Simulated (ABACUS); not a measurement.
**InAs: band-structure run (part 2 of 2)**

Continued. System: InAs (Fm-3m, 2 atoms in the cell). Method: Kohn-Sham DFT of a periodic cell, PBE, SPMS ONCV 1.0 PBE, no spin polarisation (ABACUS 3.10.1); cutoff 1142.88 eV, fermi-dirac of 0.05 eV. The structure derives from a Materials Project entry. It belongs to a series of runs on one base structure; here: bands on the converged density.

Geometry of the input (Å; fractional positions):
```
-2.8773  0.0000  2.8773
0.0000  2.8773  2.8773
-2.8773  2.8773  0.0000
In 0.5000  0.5000  0.5000
As 0.0000  0.0000  0.0000
```

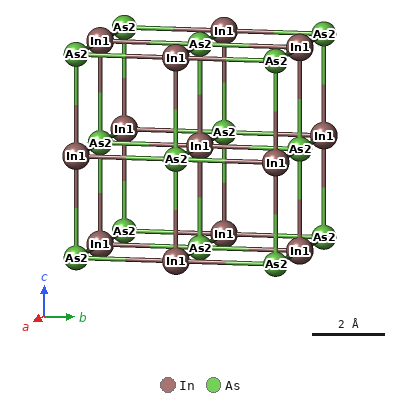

**Figure 1.** The structure as given in the input (ball-and-stick view of the cell 4 times as large as that of the calculation, set on its symmetry axes, seen slightly off an axis; atoms are numbered from 1 in the order of the input).

**What the program printed, continued**
```
 -------------------------------------------
                                 init_chg = file
 try to read charge from file
 Read in the charge density: OUT.InAs//InAs-CHARGE-DENSITY.restart

 PW ALGORITHM --------------- ION=   1  ELEC=   1--------------------------------

 k(1/102) Iter steps (avg)=9 threshold=1e-07
 k(2/102) Iter steps (avg)=10 threshold=1e-07
 k(3/102) Iter steps (avg)=9 threshold=1e-07
 k(4/102) Iter steps (avg)=9 threshold=1e-07
 k(5/102) Iter steps (avg)=10 threshold=1e-07
 k(6/102) Iter steps (avg)=9 threshold=1e-07
 k(7/102) Iter steps (avg)=12 threshold=1e-07
 k(8/102) Iter steps (avg)=14 threshold=1e-07
 k(9/102) Iter steps (avg)=12 threshold=1e-07
 k(10/102) Iter steps (avg)=12 threshold=1e-07
 k(11/102) Iter steps (avg)=14 threshold=1e-07
 k(12/102) Iter steps (avg)=13 threshold=1e-07
 k(13/102) Iter steps (avg)=12 threshold=1e-07
 k(14/102) Iter steps (avg)=12 threshold=1e-07
 k(15/102) Iter steps (avg)=12 threshold=1e-07
 k(16/102) Iter steps (avg)=13 threshold=1e-07
 k(17/102) Iter steps (avg)=12 threshold=1e-07
 k(18/102) Iter steps (avg)=13 threshold=1e-07
 k(19/102) Iter steps (avg)=16 threshold=1e-07
 k(20/102) Iter steps (avg)=15 threshold=1e-07
 k(21/102) Iter steps (avg)=17 threshold=1e-07
 k(22/102) Iter steps (avg)=15 threshold=1e-07
 k(23/102) Iter steps (avg)=13 threshold=1e-07
 k(24/102) Iter steps (avg)=14 threshold=1e-07
 k(25/102) Iter steps (avg)=13 threshold=1e-07
 k(26/102) Iter steps (avg)=14 threshold=1e-07
[... levels at 26 k points of this process ...]

 Density error is 0.00000000000
                          Error Threshold = 1.00000000000e-07
----------------------------------------------------------
     Energy           Rydberg                 eV
----------------------------------------------------------
 E_KohnSham     -320.8984681707      -4366.0476465930
 E_KS(sigma->0) -320.8977853389      -4366.0383561893
 E_Harris       -320.8984681707      -4366.0476465930
 E_band         -16.8584408836       -229.3708554129
 E_one_elec     -113.2396860580      -1540.7049701204
 E_Hartree      73.5944147089        1001.3033810154
 E_xc           -76.0558059661       -1034.7923271216
 E_Ewald        -205.1960251917      -2791.8351495589
 E_entropy(-TS) -0.0013656637        -0.0185808075
 E_descf        0.0000000000         0.0000000000
 E_exx          0.0000000000         0.0000000000
 E_Fermi        0.7948475103         10.8144551812
----------------------------------------------------------

 charge density convergence is achieved
 final etot is -4366.0476466 eV
 EFERMI = 10.814455181 eV

 STATE ENERGY(eV) AND OCCUPATIONS    NSPIN == 1
 1/26 kpoint (Cartesian) = 0.0000 0.0000 0.0000 (4279 pws)
       1       -24.3064      0.0196078
       2       -24.3064      0.0196078
       3       -24.3008      0.0196078
       4       -24.3008      0.0196078
       5       -24.3008      0.0196078
       6       -3.48504      0.0196078
       7       -3.48504      0.0196078
       8       -3.46942      0.0196078
       9       -3.46942      0.0196078
      10       -3.46942      0.0196078
      11       -1.22077      0.0196078
      12        10.2005      0.0196078
      13        10.6908      0.0180834
      14        10.6908      0.0180834
      15        10.6908      0.0180834
      16        18.0823    1.46157e-65
      17        18.0823    1.46157e-65
      18        18.0823    1.46157e-65
      19        18.3763    4.08068e-68
      20        18.3763    4.08068e-68
      21        18.3763    4.08068e-68
      22        19.7711    3.13144e-80
      23        21.1315        0.00000
      24        21.1315        0.00000

 2/26 kpoint (Cartesian) = -0.017377 0.0000 0.0000 (4215 pws)
       1       -24.3064      0.0196078
       2       -24.3064      0.0196078
       3       -24.3008      0.0196078
       4       -24.3008      0.0196078
       5       -24.3008      0.0196078
       6       -3.48824      0.0196078
       7       -3.48425      0.0196078
       8       -3.47030      0.0196078
       9       -3.46773      0.0196078
      10       -3.46773      0.0196078
      11       -1.18455      0.0196078
      12        9.58377      0.0196078
      13        10.6256      0.0191692
      14        10.6256      0.0191692
      15        11.3938    1.82198e-07
      16        17.6378    1.06124e-61
      17        17.7826    5.86275e-63
      18        17.8995    5.65675e-64
      19        17.8995    5.65675e-64
      20        18.7474    2.43969e-71
      21        18.7474    2.43969e-71
      22        20.1595    1.32675e-83
      23        21.1663        0.00000
      24        21.7203        0.00000

 3/26 kpoint (Cartesian) = -0.034755 0.0000 0.0000 (4188 pws)
       1       -24.3064      0.0196078
       2       -24.3064      0.0196078
       3       -24.3009      0.0196078
       4       -24.3007      0.0196078
       5       -24.3007      0.0196078
       6       -3.49887      0.0196078
       7       -3.48196      0.0196078
       8       -3.47285      0.0196078
       9       -3.46278      0.0196078
      10       -3.46278      0.0196078
      11       -1.07476      0.0196078
      12        8.87022      0.0196078
      13        10.4431      0.0195962
      14        10.4431      0.0195962
      15        12.3378    1.15072e-15
      16        16.3216    2.87170e-50
      17        17.2294    3.73704e-58
      18        17.7941    4.65756e-63
      19        17.7941    4.65756e-63
      20        19.4032    4.91383e-77
      21        19.4032    4.91383e-77
      22        20.9782        0.00000
      23        21.2709        0.00000
      24        22.4504        0.00000

 4/26 kpoint (Cartesian) = -0.052132 0.0000 0.0000 (4180 pws)
       1       -24.3064      0.0196078
       2       -24.3063      0.0196078
       3       -24.3009      0.0196078
       4       -24.3005      0.0196078
       5       -24.3005      0.0196078
       6       -3.51900      0.0196078
       7       -3.47839      0.0196078
       8       -3.47682      0.0196078
       9       -3.45490      0.0196078
      10       -3.45490      0.0196078
      11      -0.889287      0.0196078
      12        8.24621      0.0196078
      13        10.1765      0.0196078
      14        10.1765      0.0196078
      15        13.1205    1.82994e-22
      16        15.1885    1.99518e-40
      17        16.6745    2.46866e-53
      18        17.8491    1.54869e-63
      19        17.8491    1.54869e-63
      20        20.2227    3.74233e-84
      21        20.2227    3.74233e-84
      22        21.4452        0.00000
      23        21.9753        0.00000
      24        22.8886        0.00000

 5/26 kpoint (Cartesian) = -0.069510 0.0000 0.0000 (4164 pws)
       1       -24.3064      0.0196078
       2       -24.3062      0.0196078
       3       -24.3010      0.0196078
       4       -24.3003      0.0196078
       5       -24.3003      0.0196078
       6       -3.54959      0.0196078
       7       -3.48182      0.0196078
       8       -3.47389      0.0196078
       9       -3.44468      0.0196078
      10       -3.44468      0.0196078
      11      -0.628173      0.0196078
      12        7.71729      0.0196078
      13        9.86600      0.0196078
      14        9.86600      0.0196078
      15        12.7647    2.25310e-19
      16        15.3149    1.59269e-41
      17        16.1755    5.33054e-49
      18        18.0463    3.00483e-65
      19        18.0463    3.00483e-65
      20        21.1749        0.00000
      21        21.1749        0.00000
      22        21.6896        0.00000
      23        23.0921        0.00000
      24        23.2569        0.00000

 6/26 kpoint (Cartesian) = -0.086887 0.0000 0.0000 (4168 pws)
       1       -24.3064      0.0196078
       2       -24.3061      0.0196078
       3       -24.3010      0.0196078
       4       -24.3001      0.0196078
       5       -24.3001      0.0196078
       6       -3.58900      0.0196078
       7       -3.48737      0.0196078
       8       -3.46890      0.0196078
       9       -3.43297      0.0196078
      10       -3.43297      0.0196078
      11      -0.297004      0.0196078
      12        7.27893      0.0196078
      13        9.54859      0.0196078
      14        9.54859      0.0196078
      15        11.6289    1.65230e-09
      16        15.7478    2.76824e-45
      17        16.3641    1.22642e-50
      18        18.3585    5.82604e-68
      19        18.3585    5.82604e-68
      20        22.0033        0.00000
      21        22.2319        0.00000
      22        22.2319        0.00000
      23        23.6672        0.00000
      24        24.3119        0.00000

[... levels at 20 further k points ...]

 --------------------------------------------
 !FINAL_ETOT_IS -4366.047646593031 eV
 --------------------------------------------

 Output bands in file: OUT.InAs/BANDS_1.dat
```

**Standard output**
```
ABACUS v3.10.1

               Atomic-orbital Based Ab-initio Computation at UStc

%%%%%%%%%%%%%%%%%%%%%%%%%%%%%%%%%%%%%%%%%%%%%%%%%%%%%%%%%%%%%%%%%%%%%%%%%%%%%%%%%%%%%%%%%%%%%%%%%%%%%%%%%
 Warning: the number of valence electrons in pseudopotential > 3 for In: [Kr] 4d10 5s2 5p1
 Warning: the number of valence electrons in pseudopotential > 5 for As: [Ar] 3d10 4s2 4p3
 Pseudopotentials with additional electrons can yield (more) accurate outcomes, but may be less efficient.
 If you're confident that your chosen pseudopotential is appropriate, you can safely ignore this warning.
%%%%%%%%%%%%%%%%%%%%%%%%%%%%%%%%%%%%%%%%%%%%%%%%%%%%%%%%%%%%%%%%%%%%%%%%%%%%%%%%%%%%%%%%%%%%%%%%%%%%%%%%%

 UNIFORM GRID DIM        : 45 * 45 * 45
 UNIFORM GRID DIM(BIG)   : 45 * 45 * 45
 ---------------------------------------------------------
 ---------------------------------------------------------
 SPIN    KPOINTS         PROCESSORS  THREADS
 1       102             4           4
 ---------------------------------------------------------
 Use plane wave basis
 ---------------------------------------------------------
 ELEMENT NATOM       XC
 In      1
 As      1
 ---------------------------------------------------------
 Initial plane wave basis and FFT box
 ---------------------------------------------------------
 -------------------------------------------
 NONSELF-CONSISTENT :
 -------------------------------------------
 START CHARGE      : file
 ITER       ETOT/eV          EDIFF/eV         DRHO
 DA1     -4.36604765e+03   0.00000000e+00   0.0000e+00
```
